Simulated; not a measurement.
System: Li₂Se, space group Fm-3m (No. 225).

Input file:
```
crystal:
  lattice:
    - [0.0, 2.5262320811, 2.5262320811]
    - [2.5262320811, 0.0, 2.5262320811]
    - [2.5262320811, 2.5262320811, 0.0]
  atoms:
    - { symbol: Li, position: [0.25, 0.25, 0.25] }
    - { symbol: Li, position: [0.75, 0.75, 0.75] }
    - { symbol: Se, position: [0.0, 0.0, 0.0] }
basis:
  ecutwfc: 420
kpoints:
  mp_grid: { grid: [10, 10, 10] }
hamiltonian:
  xc: lda
scf:
  occupations: { method: fixed }
output:
  eigenvalues: true
phonons:
  method: dfpt
  dielectric: true
  rigid_motions: translations
  eigenvectors: true
```

Command:
```bash
dft run input.yaml --threads 1 --pin off --max-ram 1228MiB --backend cpu --events-out ev --progress --plain --runs-dir out
```

Method: infrared-active and silent optical phonons at the zone centre of an insulator with atoms at rest in the given cell, intensity summed over the level, zero macroscopic field, imaginary frequencies are negative; PAW. Level: LDA, no spin polarisation.

- wave cutoff: 420 eV
- k mesh: 10×10×10
- occupations: fixed
- pressure: 40 GPa

Describe the result: the infrared spectrum of the zone-centre phonons.

The strongest infrared line is at 571.2 cm⁻¹, the only infrared-active level.

| frequency (cm⁻¹) | degeneracy | infrared ((D/Å)²/amu) |
| --- | --- | --- |
| 571.2 | 3 | 10.6 |
| 622.6 | 3 | 0 |

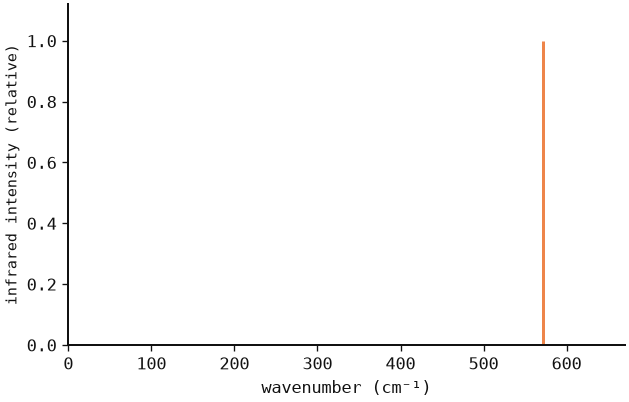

The spectrum is scaled to its strongest line. These are zero-field (TO) frequencies; inactive modes don't show.

Cost: the LDA phonon run behind this took 2 min of wall time on one thread of Arm Neoverse N1. The host was shared with other jobs. The program was a development build.
